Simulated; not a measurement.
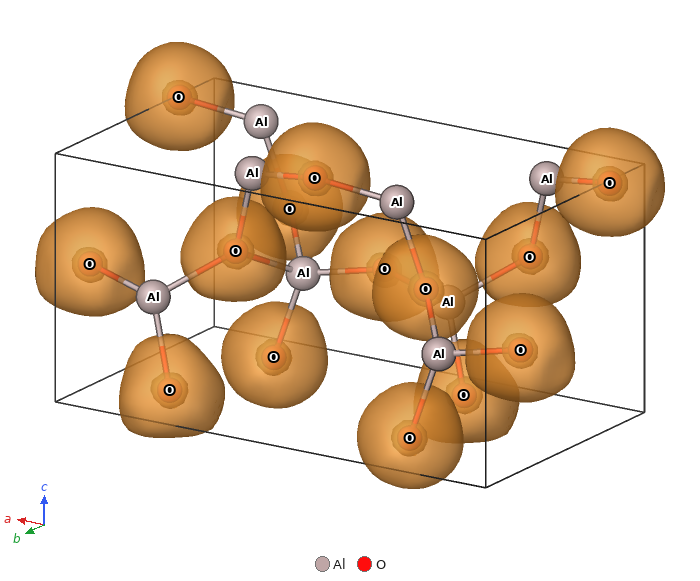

The picture shows: Al2O3. Isosurface of the electron localisation function at 0.65 (orange), seen at an oblique angle. Only the valence region is drawn (cores and ρ < 0.01 e/Å³ removed). Sticks mark near contacts.

Space group Cmc2₁; a structure from a database of computed crystals, not necessarily the ambient phase; computed pressure about 5 GPa in this cell.

These are results of DFT PBE, scalar-relativistic, plane waves, PAW, not measurements.

Core electrons are frozen (PAW), and the valence fields are smoothed inside the atomic spheres.

```yaml
crystal:
  lattice:
    - [9.67112, 0.00000, 0.00000]
    - [0.00000, 5.50434, 0.00000]
    - [0.00000, 0.00000, 4.92453]
  atoms:
    - { symbol: Al, position: [0.33185, 0.33952, 0.43177] }
    - { symbol: Al, position: [0.83185, 0.83952, 0.43177] }
    - { symbol: Al, position: [0.16815, 0.83952, 0.43177] }
    - { symbol: Al, position: [0.66815, 0.33952, 0.43177] }
    - { symbol: Al, position: [0.33185, 0.66048, 0.93177] }
    - { symbol: Al, position: [0.83185, 0.16048, 0.93177] }
    - { symbol: Al, position: [0.16815, 0.16048, 0.93177] }
    - { symbol: Al, position: [0.66815, 0.66048, 0.93177] }
    - { symbol: O, position: [0.00000, 0.21910, 0.98915] }
    - { symbol: O, position: [0.50000, 0.71910, 0.98915] }
    - { symbol: O, position: [0.27889, 0.37995, 0.08752] }
    - { symbol: O, position: [0.77889, 0.87995, 0.08752] }
    - { symbol: O, position: [0.22111, 0.87995, 0.08752] }
    - { symbol: O, position: [0.72111, 0.37995, 0.08752] }
    - { symbol: O, position: [0.27889, 0.62005, 0.58752] }
    - { symbol: O, position: [0.77889, 0.12005, 0.58752] }
    - { symbol: O, position: [0.22111, 0.12005, 0.58752] }
    - { symbol: O, position: [0.72111, 0.62005, 0.58752] }
    - { symbol: O, position: [0.00000, 0.78090, 0.48915] }
    - { symbol: O, position: [0.50000, 0.28090, 0.48915] }
```

Question: Where are the electrons localised?

Answer: The surface consists of twelve regions on O in which the atom's valence shell and bonds are merged, counted in one cell of 20 atoms. Regions shared between cells count once.

Values along the shortest contacts:
Al–O (1.68 Å): the ELF peaks at about 0.85 in the valence shell of O, 0.6 Å from its nucleus, and is about 0.80 at the midpoint. Al–O (1.78 Å): the ELF peaks at about 0.85 in the valence shell of O, 0.6 Å from its nucleus, and is about 0.85 at the midpoint.

Question: Does the calculation give a band gap?

Answer: It is gapped, with a Kohn–Sham gap of 4.4 eV on the k-point mesh (the band edges may lie off the mesh, which would make the gap smaller).

Run time: a run of the PBE single point behind this (10 atoms in its input) took 19 s of wall time on 2 threads of Intel Xeon at 2.7 GHz, with a peak memory of 0.49 GiB. Launch command: `dft run input.yaml --threads 2 --pin off --max-ram 5120MiB --backend cpu --events-out ev --progress --plain --runs-dir out`. The host was shared, and the program was a development build.
